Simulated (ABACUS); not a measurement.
**HgS: 7 runs along one coordinate**

System: HgS (Fm-3m, 2 atoms in the cell).
Method: Kohn-Sham DFT of a periodic cell, PBE, spin-orbit coupling, PseudoDojo NC FR 0.4 PBE stringent, no spin polarisation (ABACUS 3.10.1).

The 7 runs differ only in the geometry, by an even scaling of the cell at fixed fractional positions. The structure derives from a Materials Project entry.

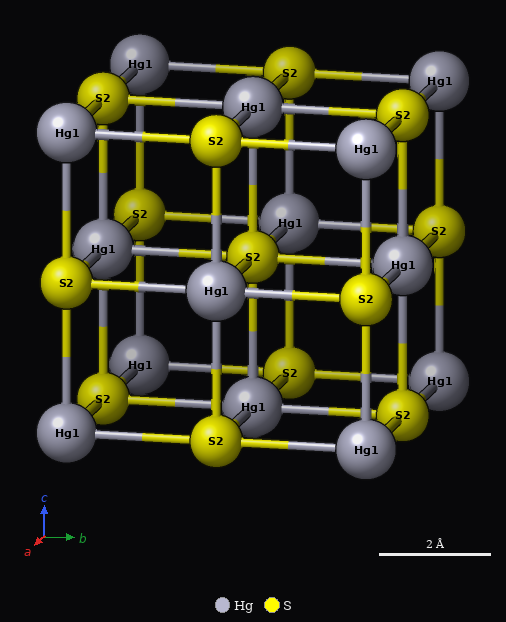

Figure 1. The structure of run 4 (ball-and-stick view of the cell 4 times as large as that of the calculation, set on its symmetry axes, seen slightly off an axis; atoms are numbered from 1 in the order of the input).

**The input of run 4**
```
INPUT_PARAMETERS
suffix              HgS
calculation         scf
basis_type          lcao
pseudo_dir          ./
orbital_dir         ./
symmetry            0
dft_functional      pbe
ecutwfc             100
pseudo_rcut         10
nspin               4
nbands              34
ks_solver           genelpa
smearing_method     fd
smearing_sigma      0.00367493
scf_thr             1e-07
scf_nmax            100
mixing_type         broyden
mixing_beta         0.4
cal_force           1
cal_stress          1
noncolin            0
lspinorb            1
out_mul             1
```

**File STRU of run 4**
```
ATOMIC_SPECIES
Hg 200.5920 Hg.upf
S 32.0600 S.upf

NUMERICAL_ORBITAL
Hg_confined-atom_7au_3s2p2d1f.orb
S_confined-atom_7au_2s2p1d.orb

LATTICE_CONSTANT
7.4582533622

LATTICE_VECTORS
0.0000000000 0.7071067812 0.7071067812
0.7071067812 0.0000000000 0.7071067812
0.7071067812 0.7071067812 0.0000000000

ATOMIC_POSITIONS
Cartesian

Hg
0.0
1
0.0000000000 0.0000000000 0.0000000000 1 1 1

S
0.0
1
0.7071067812 0.7071067812 0.7071067812 1 1 1
```

**File KPT of run 4**
```
K_POINTS
0
Gamma
5 5 5 0 0 0
```

Command:
```bash
OMP_NUM_THREADS=1 mpirun -np 4 abacus > log
```

Lattice vectors (Å) and fractional positions of run 4:
```
   0.000000    2.790765    2.790765
   2.790765    0.000000    2.790765
   2.790765    2.790765    0.000000
Hg  0.000000  0.000000  0.000000
S   0.500000  0.500000  0.500000
```

Run 6 differs from it as follows:
```diff
-7.4582533622
+7.5563995299
```

**Results, with one run withheld**

| run | volume per atom (Å³) | free energy per atom, from the lowest run given (meV) | pressure (GPa) |
| --- | --- | --- | --- |
| 1 | 20.431 | 4.94 | 2.54 |
| 2 | 20.866 | 0.35 | 0.86 |
| 3 | 21.301 | 0.00 | −0.61 |
| 4 | 21.736 | 3.50 | −1.91 |
| 5 | 22.170 | 10.26 | −3.05 |
| 6 | 22.605 | ? | ? |
| 7 | 23.040 | 32.21 | −4.94 |

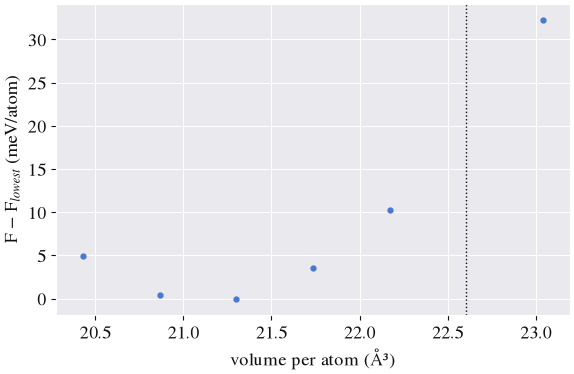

Figure 2. Free energy per atom of the runs given; the dotted line marks run 6.

What should run 6 give?

A cubic polynomial in V^(−2/3) (the Birch–Murnaghan form), fitted to the 6 runs given, misses them by at most 0.02 meV per atom. With x = V^(−2/3) − 0.12908 Å⁻², it reads F = 1.6901 − 2216.5 x + 6.0064e+05 x² + 3.0009e+06 x³ (meV per atom). At run 6 it gives 19.96 meV per atom, and the run itself gives 19.95. The slope of the fit gives a pressure −dF/dV of −4.06 GPa there, and the run prints −4.05 GPa. The fit has its minimum at 21.115 Å³ per atom, where V d²F/dV² gives 71.3 GPa: the bulk modulus at this level, since symmetry fixes the shape and the positions.

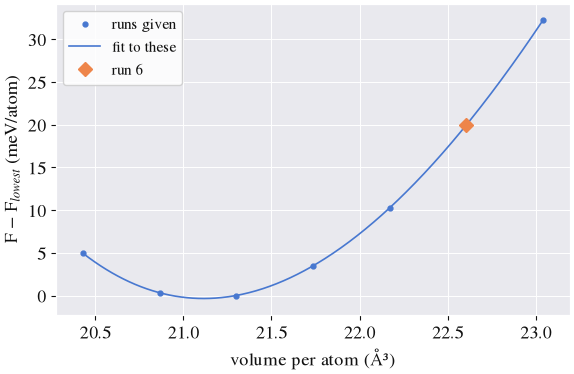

Figure 3. The fit and the withheld run.

**Some lines of the output (run 6)**
```
[...]
 E_Fermi        0.7091741015         9.6488086538
 E_Fermi        0.7133330123         9.7053935394
 E_Fermi        0.7137748811         9.7114054722
 E_Fermi        0.7132588309         9.7043842496
 E_Fermi        0.7132466292         9.7042182367
 E_Fermi        0.7132715232         9.7045569373
 E_Fermi        0.7132748889         9.7046027290
 E_Fermi        0.7132743898         9.7045959385
 E_KS(sigma->0) -354.2319472628      -4819.5728964098
 E_Fermi        0.7132743851         9.7045958748
 final etot is -4819.5793226 eV
 EFERMI = 9.7045958748 eV
 TOTAL-PRESSURE: -40.536336 KBAR
 !FINAL_ETOT_IS -4819.5793226358537140 eV
```

Notes: Points of doubt noted for this run: home made orbitals.

Run times: 7 timed runs behind this (PBE equation of state with spin-orbit coupling; inputs of 2 atoms) needed 7.9 to 9.6 s of wall time each (median 8.4 s), on 4 MPI ranks of AMD EPYC 9R45 (Zen 5). The hosts were shared with other jobs, which can slow a run.
